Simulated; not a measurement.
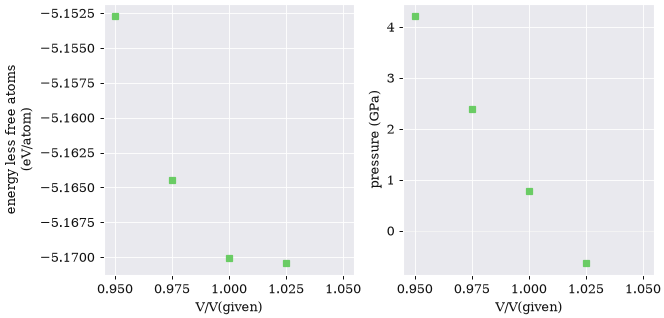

The picture above shows the energy less free atoms and pressure against V/V(given) for CaS, space group Fm-3m (No. 225).

Cell as given: a = 4.021 Å, b = 4.021 Å, c = 4.021 Å, α = 60.00°, β = 60.00°, γ = 60.00°; 2 atoms.

How it was computed, with an electronic-structure code: periodic Kohn-Sham DFT of a crystal at fixed atoms, scaled to the stated factor times the given cell; pressure positive in compression, energy less spherical unpolarised free atoms. Level: PBE.

- method: all-electron LAPW
- relativity: scalar
- k mesh: 7×7×7
- occupations: Fermi–Dirac
- smearing width: 0.01 eV
- basis error target: 0.25 (meV/atom)
- nucleus: Gaussian

V(given) is 22.98 Å³/atom.

The point at V/V(given) 1.050 is left out of the plot. What does the calculation give there?

```json
{"V/V(given)": "1.050", "energy less free atoms (eV/atom)": "-5.1659", "pressure (GPa)": "-1.872"}
```

Run times: 5 timed runs behind this (inputs of 2 atoms) took 2.4 to 6.9 s of wall time each (median 2.7 s), on one thread of Intel Xeon Platinum 8488C (Sapphire Rapids). The hosts were shared, so the times are rough. The program was a development build.
